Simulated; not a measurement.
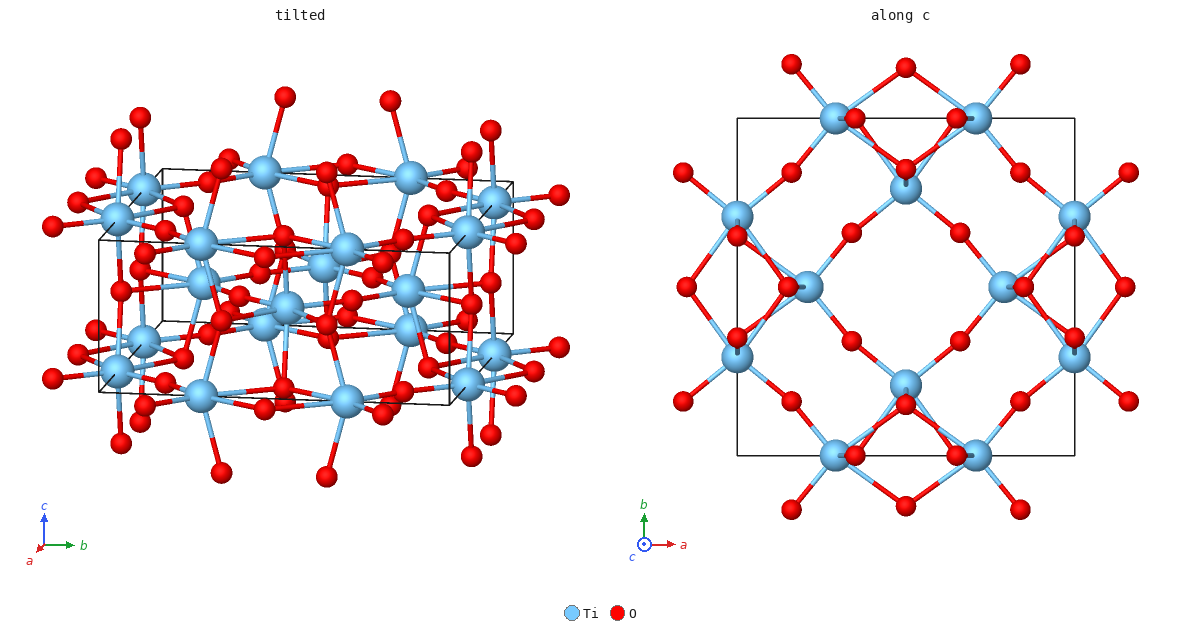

The figure gives a ball-and-stick picture of the atoms, viewed slightly off an axis and along the c axis. Atoms at the boundary of the conventional unit cell (the box) are drawn once for each face, edge or corner they touch. A few atoms beyond the faces are included.

What is this?

- The structure is one of TiO2.
- The atoms follow space group I4/mmm (No. 139); the Bravais lattice is body-centred tetragonal.
- The cell has 24 atoms, namely 8 Ti, 16 O.
- The neighbours of Ti are six O. O takes two kinds of site: 8j with four Ti; 8h with two Ti. Some metal-metal contacts may not be counted.
- The bonds build a three-dimensional framework.

The model was built from a structure listed in the Materials Project. Earlier steps of the study may have refined or changed the cell and positions. It was run through an electronic-structure code as a DFT input.
